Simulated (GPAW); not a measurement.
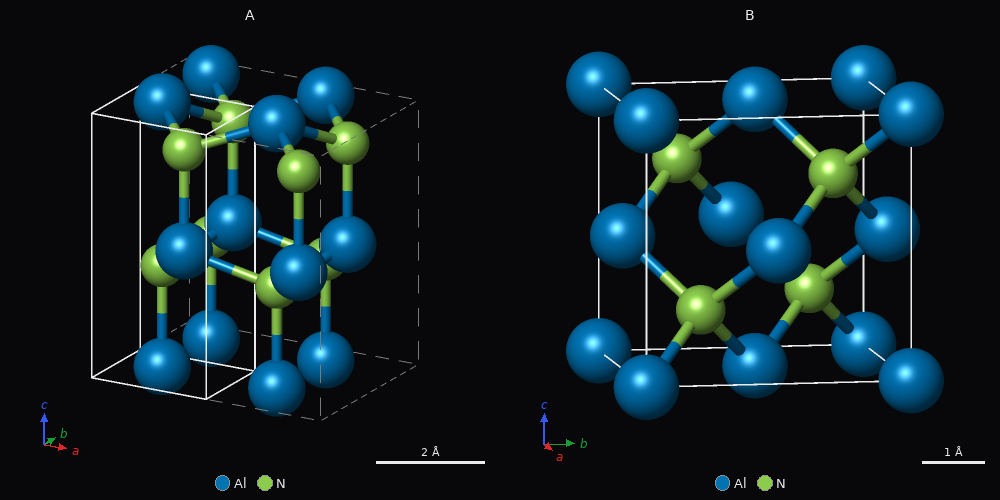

Two structures of AlN, each relaxed (cell and atoms) at zero pressure; conventional cells in solid outline, small ones repeated, each panel with its own scale. Alike in all runs: GPAW 26.7.0; functional PBEsol; potentials PAW data sets generated in the run's folder for this functional; cutoff 800 eV; occupations fermi-dirac, width 0.05 eV; no spin polarisation; no spin-orbit coupling.

Give the type and space group of each panel.

A: wurtzite, P6₃mc; B: zinc blende type, F-43m.

Rank them by energy, lowest first.

A, then B (+22 meV/atom), static energies at zero smearing.

Collect the results in a table.

| panel | space group | E − E(lowest) (meV/atom) | volume (Å³/atom) | gap (eV) |
| --- | --- | --- | --- | --- |
| A | P6₃mc | 0 | 10.5 | 4.08 |
| B | F-43m | 22 | 10.5 | 3.18 |

The starts are database entries or structure types tried for this composition, and the most stable form need not be among them. Approximate functionals can misorder forms that lie within a few tens of meV/atom, as they do the rutile and anatase forms of TiO₂. Gaps are the least found among the computed k-points; where the band edges lie elsewhere, the true gap is smaller, at times by an eV.

Caveat: the grids may change between steps; semilocal functionals give gaps below the measured ones.

Timing: of two timed runs behind this (PBEsol cell relaxation; inputs of 2 to 4 atoms), the shorter took 32 s of wall time and the longer 67 s, on one thread of Arm Neoverse V2 or Intel Xeon 6975P-C (Granite Rapids). The hosts were shared, so the times are rough.
